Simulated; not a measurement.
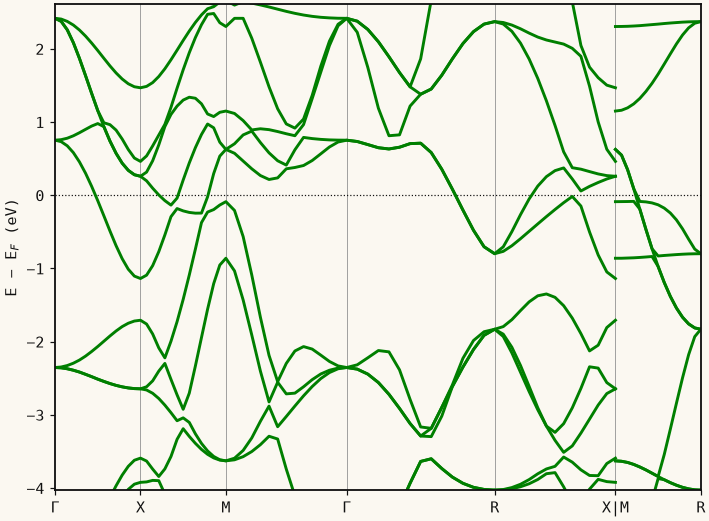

Band structure. Energies are counted from the Fermi level.

Which system does the plot belong to?
A. CsCl-type TiRh, space group Pm-3m (No. 221), 2 atoms in the cell (cubic a = 3.115 Å); PBEsol
B. fluorite-type NiSi2, space group Fm-3m, 3 atoms in the primitive cell (cubic a = 5.406 Å); PBEsol
C. CuF2, space group P4/mmm, 3 atoms in the cell (a = 3.747 Å, c = 3.607 Å (tetragonal axes)); PBEsol+U

A. A metal: bands cross the Fermi level along this path. At Γ the nearest levels lie 2.35 eV below and 0.75 eV above the Fermi level. A simple cubic lattice: the path Γ–X–M–Γ–R–X|M–R runs through the special points of its Brillouin zone.

Method: PBEsol, built-in PAW earlier set, no spin polarisation, no spin-orbit coupling, 9×9×9 k mesh, 740 eV cutoff, Fermi-Dirac smearing of 0.05 eV.

The PAW data sets were made with another functional. The cell is at −8 GPa in this functional. The cell comes from a database of computed structures, and whether it is the stable form of this composition wasn't checked. Bands are joined in order of energy, so crossings between the computed points show as kinks or gaps.

Timing: 3 timed runs behind this (inputs of 2 to 3 atoms) needed 4.3 to 13 s of wall time each, on 2 to 4 threads of Arm Neoverse V1 or Arm Neoverse V2. Launch command of the longest: `dft run input.yaml --threads 2 --pin off --max-ram 8192MiB --backend cpu --events-out ev --progress --plain --runs-dir out`. The hosts were shared, and the program was a development build.
